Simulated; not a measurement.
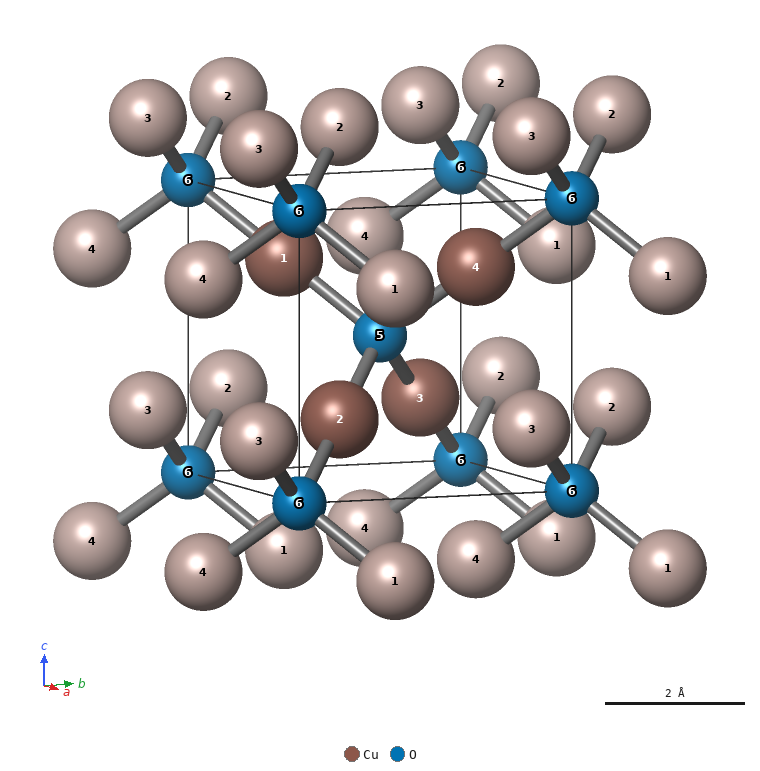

*The structure (ball-and-stick view of the cell of the calculation, seen slightly off an axis; neighbours outside the cell are drawn fainter; atoms are numbered from 1 in the order of the input).*

## Field-gradient calculation, with input and output: Cu₂O

The run: field-gradient calculation of Cu₂O (Pn-3m, 6 atoms in the cell). Method and program: DFT, PBE, plane waves, PAW, no spin polarisation.

The structure derives from a Materials Project entry. Figures and captions count atoms from 1; the log counts them from 0 in places.

### Input
```yaml
crystal:
  lattice:
    - [4.24669932, 0.0, 0.0]
    - [0.0, 4.24669932, 0.0]
    - [0.0, 0.0, 4.24669932]
  atoms:
    - { symbol: Cu, position: [0.25, 0.25, 0.75] }
    - { symbol: Cu, position: [0.75, 0.25, 0.25] }
    - { symbol: Cu, position: [0.25, 0.75, 0.25] }
    - { symbol: Cu, position: [0.75, 0.75, 0.75] }
    - { symbol: O, position: [0.5, 0.5, 0.5] }
    - { symbol: O, position: [0.0, 0.0, 0.0] }
kpoints:
  mp_grid: { grid: [6, 6, 6] }
scf:
  occupations: { method: fermi_dirac, width: 0.02 }
hamiltonian:
  xc: pbe
  pseudopotentials: { kind: paw }
output:
  forces: true
  stress: true
  populations: true
  efg:
    quadrupole_moments_barn: { Cu: -0.22, O: -0.02558 }
    contact_densities: true
  write_density: true
  write_potential: true
  elf: true
  volumetric_format: npy
basis:
  ecutwfc: "44.1 Ry"
```

Hardware: 1 thread of Arm Neoverse V2, 112 GiB of memory available, shared host.

Run as:
```bash
dft run input.yaml --threads 1 --pin off --max-ram 3072MiB --backend cpu --events-out ev --progress --plain --runs-dir out
```

### The program's output
```
Engine: dft, aarch64-unknown-linux-gnu
Pseudopotentials: kind: paw
Pseudopotential: Cu, paw, valence charge 19, recommended cutoff 420 eV (normal), Cu.paw
Pseudopotential: O, paw, valence charge 6, recommended cutoff 420 eV (normal), O.paw
Functional definition: PBE
  parameter kappa = 0.804
  parameter beta = 0.06672455060314922
  exchange = pbe_x(kappa = kappa, mu = beta*pi^2/3)
  correlation = pbe_c(beta = beta)
Crystal: 6 atoms, lattice volume = 76.587 Å³
Basis set: ecut = 600.0110667240353 eV, 2517 PW (Γ), exchange–correlation on 72×72×72 points (8 copies of the dense FFT grid, shifted against one another)
Bands: 53, of which v1, the nominal top of the filled ones, is band 44 counted from 1 (43 counted from 0)
Symmetry: 48 space group operations
Space group: Pn-3m (ITA 224), of the structure as read, at distance tolerance 4.2e-5 Å
k-points: 20 of 216
Non-local potential: Cu, projectors of the file, l = 0: 3, l = 1: 2, l = 2: 3, l = 3: 1
Non-local potential: O, projectors of the file, l = 0: 2, l = 1: 2, l = 2: 1
PAW form: soft (Blöchl's): semilocal exchange-correlation on the pseudo side does not see the compensation charge
PAW one-centre angular grid: Cu, 590 points (default); XC on 64 Gauss nodes
PAW one-centre angular grid: O, 110 points (default); XC on 64 Gauss nodes
Initial density: superposition of atomic densities (neutral atoms: chi_scale 0, normalization atom), corrected by the library's trained network
Initial wavefunctions: pseudopotential atomic-orbital guess
Functional: x = pbe(κ = 0.804, μ = 0.2195149727645171), c = pbe(β = 0.06672455060314922)
SCF iter   1: F=—  HF=-27632.977962 eV  |F-HF|=—  |Δ(HF+E_count)|=         —  Δρ=1.61e-3  dr2=8.34e-4  ethr=1.77e-3  ⟨swp⟩=6.2  Hψ=3645  notcnv=0
preconditioner: auto → Resta (q_TF=auto, 2.792 Å⁻¹)  ε∞=10.9  [insulator: Δε(μ)=0.557 eV  Ē_g=10.086 eV  σ=0.020 eV  W_gap=1.00  n_scr=26 (ndim 8)  ℏωp=31.8 eV  f_vac=0.019  D(μ)=0.00/eV (n_scr^D=0)  ε∞_Penn≈10.9]
SCF iter   2: F=—  HF=-27632.979204 eV  |F-HF|=—  |Δ(HF+E_count)|=   1.24e-3  Δρ=1.41e-3  dr2=9.29e-4  ethr=9.47e-7  ⟨swp⟩=3.0  Hψ=2590  notcnv=0  defer=53
SCF iter   3: F=—  HF=-27632.979222 eV  |F-HF|=—  |Δ(HF+E_count)|=   1.79e-5  Δρ=6.21e-4  dr2=1.38e-4  ethr=9.47e-7  ⟨swp⟩=2.0  Hψ=1531  notcnv=0  defer=53
SCF iter   4: F=—  HF=-27632.979287 eV  |F-HF|=—  |Δ(HF+E_count)|=   6.55e-5  Δρ=2.90e-4  dr2=3.78e-5  ethr=1.57e-7  ⟨swp⟩=2.1  Hψ=1444  notcnv=0  defer=53
SCF iter   5: F=—  HF=-27632.979353 eV  |F-HF|=—  |Δ(HF+E_count)|=   6.61e-5  Δρ=1.35e-4  dr2=1.17e-5  ethr=4.30e-8  ⟨swp⟩=2.0  Hψ=1254  notcnv=0  defer=53
SCF iter   6: F=—  HF=-27632.979352 eV  |F-HF|=—  |Δ(HF+E_count)|=   1.27e-6  Δρ=6.25e-5  dr2=2.15e-6  ethr=1.33e-8  ⟨swp⟩=2.2  Hψ=1557  notcnv=0  defer=53
SCF iter   7: F=-27632.979352 eV  HF=-27632.979352 eV  |F-HF|=4.09e-8  |Δ(HF+E_count)|=   3.03e-7  Δρ=1.14e-5  dr2=4.22e-8  ethr=1.14e-10  ⟨swp⟩=9.2  Hψ=6769  notcnv=0
SCF 1 converged in 7 iterations: F = -27632.979352 eV  dr2 = 4.22e-8
  greatest PAW one-centre occupation: 1.000 electrons in one spin orbital (limit 2), on the Cu atom at site 3 (counted from 0), in its partial waves of l = 0
SCF converged after 7 iterations
Free energy (F): -27632.979352 eV
Harris-Foulkes:  -27632.979352 eV  (|F-HF|=4.09e-8)
Internal energy: -27632.979352 eV  (E = F + TS)
E sigma→0 (E₀):  -27632.979352 eV
Fermi energy:    11.451578 eV
--- Per-component energies (eV) ---
  E_band       = -1819.468748
  E_kinetic    = 1544.889694
  E_local      = -19676.325039  (includes V_loc(G=0)·N_el)
  E_nonlocal   = 1678.683638
  E_hartree    = 8590.432212
  E_xc         = -498.893728
  E_vxc        = -641.359555  (∫ρ·V_xc dr)
  E_paw        = -6983.140783  (= ΣΔE_a)
  E_vpaw       = -1906.195644  (= ΣTr[D̂ρ^β])
  E_aug_tail   = 0.001668  (compensation charges beyond the density's cutoff)
  E_ewald      = -12288.627013
  E_smearing   = -0.000000  (= −TS)
  E_closure    = 0.000000  (closes the sum)
  Σ components = -27632.979352   (vs F -27632.979352, Δ=0.00e0)
--- Forces (eV/Å), atoms counted from 1 ---
  atom   1  Cu     0.00000000     0.00000000    -0.00000000
  atom   2  Cu     0.00000000    -0.00000000    -0.00000000
  atom   3  Cu     0.00000000    -0.00000000     0.00000000
  atom   4  Cu     0.00000000    -0.00000000     0.00000000
  atom   5  O      0.00000000     0.00000000     0.00000000
  atom   6  O      0.00000000     0.00000000     0.00000000
  max |Σ_I F_I| component: 2.31e-18 eV/Å
--- Stress (GPa, compression-positive) ---
        4.443468       0.000000       0.000000
        0.000000       4.443468       0.000000
        0.000000       0.000000       4.443468
  P = ⅓ Tr σ = 4.4435 GPa (44.435 kbar)
--- PAW observables at the nuclei: V_zz in 10²¹ V/m², potentials from the cell's mean, atoms counted from 1 ---
  atom   1  Cu V_zz =    -5.447682   η = 0.0000   by run symmetry: allowed   C_q = +28.9794 MHz
            electrostatic potential = -3756.750892 V   contact ρ = 147557.653475 e/Å³
  atom   2  Cu V_zz =    -5.447682   η = 0.0000   by run symmetry: allowed   C_q = +28.9794 MHz
            electrostatic potential = -3756.750892 V   contact ρ = 147557.653475 e/Å³
  atom   3  Cu V_zz =    -5.447682   η = 0.0000   by run symmetry: allowed   C_q = +28.9794 MHz
            electrostatic potential = -3756.750892 V   contact ρ = 147557.653475 e/Å³
  atom   4  Cu V_zz =    -5.447682   η = 0.0000   by run symmetry: allowed   C_q = +28.9794 MHz
            electrostatic potential = -3756.750892 V   contact ρ = 147557.653475 e/Å³
  atom   5  O  V_zz =    +0.000000   η = 0.0000   by run symmetry: forbidden   C_q = -0.0000 MHz
            electrostatic potential = -623.391269 V   contact ρ = 2155.784718 e/Å³
  atom   6  O  V_zz =    +0.000000   η = 0.0000   by run symmetry: forbidden   C_q = -0.0000 MHz
            electrostatic potential = -623.391269 V   contact ρ = 2155.784718 e/Å³
--- Band table (eV; the first three rows and the last of 20) ---
  k-point 0: bands = ["-100.9380", "-100.9364", "-100.9364", "-100.9364", "-58.4990", "-58.4842", "-58.4842", "-58.4842", "-58.2572", "-58.2572", "-58.2493", "-58.2493", "-58.2493", "-58.2457", "-58.2457", "-58.2457", "-9.1243", "-8.3542", "3.7861", "3.7861", "3.7861", "6.2022", "6.2593", "6.2593", "6.2593", "8.0918", "8.0918", "8.2226", "8.2226", "8.2226", "9.1204", "9.1204", "9.2359", "9.2359", "9.2359", "9.3783", "9.3783", "9.3783", "9.5841", "9.5841", "9.5841", "11.1615", "11.1615", "11.1615", "11.7173", "12.3418", "12.3418", "19.1309", "19.1309", "19.1309", "20.4660", "20.4660", "20.4660"]
  k-point 1: bands = ["-100.9379", "-100.9365", "-100.9364", "-100.9364", "-58.4981", "-58.4852", "-58.4842", "-58.4842", "-58.2567", "-58.2565", "-58.2498", "-58.2491", "-58.2491", "-58.2465", "-58.2459", "-58.2459", "-9.0722", "-8.4049", "3.8570", "3.8901", "3.8901", "5.6541", "5.9952", "5.9952", "6.6676", "8.1414", "8.2236", "8.2539", "8.4182", "8.4182", "9.1074", "9.1403", "9.1757", "9.2730", "9.2730", "9.2826", "9.4363", "9.4363", "9.4460", "9.5594", "9.5594", "10.2765", "11.0921", "11.0921", "11.9576", "12.7857", "13.2831", "18.6539", "18.9980", "18.9980", "19.1402", "19.8860", "19.8860"]
  k-point 2: bands = ["-100.9376", "-100.9368", "-100.9364", "-100.9364", "-58.4953", "-58.4879", "-58.4842", "-58.4842", "-58.2552", "-58.2544", "-58.2513", "-58.2487", "-58.2487", "-58.2486", "-58.2464", "-58.2464", "-8.9300", "-8.5443", "4.0788", "4.1698", "4.1698", "5.0156", "5.4750", "5.4750", "7.1244", "8.1251", "8.2937", "8.5339", "8.7447", "8.7447", "8.9158", "8.9916", "9.0773", "9.1950", "9.2229", "9.2229", "9.3514", "9.3942", "9.4836", "9.4836", "9.7357", "9.7357", "10.9064", "10.9064", "12.6106", "13.8777", "13.9104", "17.1632", "18.7338", "18.7338", "18.8389", "19.1238", "19.1238"]
  k-point 19: bands = ["-100.9369", "-100.9368", "-100.9368", "-100.9368", "-58.4996", "-58.4841", "-58.4841", "-58.4841", "-58.2565", "-58.2565", "-58.2565", "-58.2462", "-58.2462", "-58.2460", "-58.2460", "-58.2460", "-8.9402", "-8.4341", "3.8855", "3.8855", "3.8855", "5.3637", "5.3637", "5.3637", "7.8760", "7.8760", "7.8760", "8.5997", "8.5997", "8.8393", "8.8393", "8.8393", "9.1900", "9.1900", "9.1900", "9.3907", "9.3907", "9.3907", "9.5296", "9.5296", "10.1671", "10.5850", "10.5850", "10.5850", "13.5711", "13.5711", "13.5711", "16.0679", "16.0679", "16.0679", "18.2427", "18.9227", "25.0904"]
--- Löwdin populations: 6 sites ---
  site symbol       q [e]
     0     Cu     18.4428
     1     Cu     18.4428
     2     Cu     18.4428
     3     Cu     18.4428
     4      O      6.9314
     5      O      6.9314
  spilling = 0.004161 (of n_electrons = 88.000000)
```

### File populations.tsv
```
# site	symbol	l	j	q
# orbitals = lowdin
# n_electrons = 88.000000
# spilling = 0.004161
0	Cu	0_3S	-	1.997504
0	Cu	0_4S	-	0.788668
0	Cu	1_3P	-	5.998780
0	Cu	2_3D	-	9.657823
1	Cu	0_3S	-	1.997504
1	Cu	0_4S	-	0.788668
1	Cu	1_3P	-	5.998780
1	Cu	2_3D	-	9.657823
2	Cu	0_3S	-	1.997504
2	Cu	0_4S	-	0.788668
2	Cu	1_3P	-	5.998780
2	Cu	2_3D	-	9.657823
3	Cu	0_3S	-	1.997504
3	Cu	0_4S	-	0.788668
3	Cu	1_3P	-	5.998780
3	Cu	2_3D	-	9.657823
4	O	0_2S	-	1.769391
4	O	1_2P	-	5.161970
5	O	0_2S	-	1.769391
5	O	1_2P	-	5.161970
```

### File v_z.tsv
```
# z_ang	v_es[eV]	v_tot[eV]
# format = dft-planar-average/11
# xc	pbe
# density_cutoff_ev	2400.0442668961414
# datasets	Cu=:simpson_from_first_knot:soft	O=:simpson_from_first_knot:soft
# lattice	4.246699320	0.000000000	0.000000000
# lattice	0.000000000	4.246699320	0.000000000
# lattice	0.000000000	0.000000000	4.246699320
# sites	6
# site	29	1.061674830	1.061674830	3.185024490
# site	29	3.185024490	1.061674830	1.061674830
# site	29	1.061674830	3.185024490	1.061674830
# site	29	3.185024490	3.185024490	3.185024490
# site	8	2.123349660	2.123349660	2.123349660
# site	8	0.000000000	0.000000000	0.000000000
0.000000	8.872524e0	-1.130063e0
0.117964	8.808802e0	-1.240187e0
0.235928	8.447244e0	-1.726929e0
0.353892	7.606239e0	-2.739655e0
0.471855	6.368715e0	-4.167751e0
0.589819	5.027652e0	-5.709190e0
0.707783	3.716176e0	-7.237708e0
0.825747	2.522648e0	-8.652275e0
0.943711	1.762250e0	-9.584350e0
1.061675	1.517901e0	-9.893634e0
1.179639	1.762250e0	-9.584350e0
1.297603	2.522648e0	-8.652275e0
1.415566	3.716176e0	-7.237708e0
1.533530	5.027652e0	-5.709190e0
1.651494	6.368715e0	-4.167751e0
1.769458	7.606239e0	-2.739655e0
1.887422	8.447244e0	-1.726929e0
2.005386	8.808802e0	-1.240187e0
2.123350	8.872524e0	-1.130063e0
2.241314	8.808802e0	-1.240187e0
2.359277	8.447244e0	-1.726929e0
2.477241	7.606239e0	-2.739655e0
2.595205	6.368715e0	-4.167751e0
2.713169	5.027652e0	-5.709190e0
2.831133	3.716176e0	-7.237708e0
2.949097	2.522648e0	-8.652275e0
3.067061	1.762250e0	-9.584350e0
3.185024	1.517901e0	-9.893634e0
3.302988	1.762250e0	-9.584350e0
3.420952	2.522648e0	-8.652275e0
3.538916	3.716176e0	-7.237708e0
3.656880	5.027652e0	-5.709190e0
3.774844	6.368715e0	-4.167751e0
3.892808	7.606239e0	-2.739655e0
4.010772	8.447244e0	-1.726929e0
4.128735	8.808802e0	-1.240187e0
```

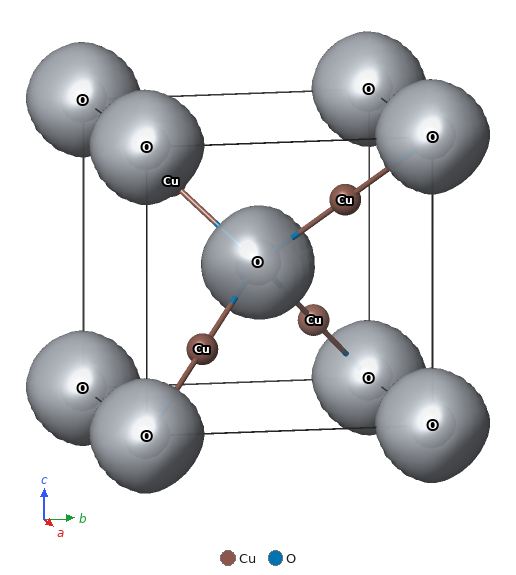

*Isosurface of the ELF at 0.65 (grey), seen slightly off an axis. Core shells and regions of very low density are left out. Sticks mark near contacts. The outline is the cell set on symmetry axes.*

Values along the shortest contacts: Cu–O (1.84 Å): the ELF is about 0.25 at the midpoint. The fields are those of the smooth PAW valence density.

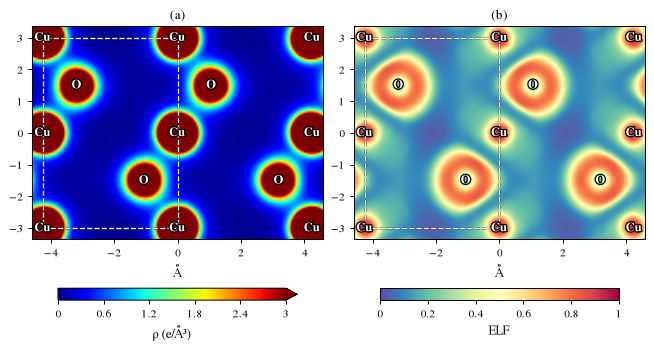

*(a) valence electron density; (b) ELF on the (011̄) plane of the conventional cell.*

Cu–O (1.84 Å): ρ at the midpoint is about 0.83 e/Å³; the ELF is about 0.25 at the midpoint. Away from the nuclei the density in this plane falls to 0.04 e/Å³ at its lowest. The strong features right at Cu lie inside the PAW spheres (semicore, d or f shells) and say nothing about bonding.

### Results in brief

- outcome: converged
- space group (tolerance 0.01 Å): Pn-3m (224)
- electrons treated: 88
- free energy: −27632.9794 eV
- Fermi energy: 11.452 eV
- pressure: 4.44 GPa
- field gradient V_zz (10²¹ V/m²): Cu −5.45, Cu −5.45, Cu −5.45, Cu −5.45, O 0.0000, O 0.0000
- largest force (length of the vector): under 0.001 eV/Å
- wall time: 13 s
- peak memory: 0.44 GiB

### Notes

Settings chosen away from the usual ones: basis.ecutwfc = "44.1 Ry". The run has no spin polarisation, so a magnetic state may lie lower.
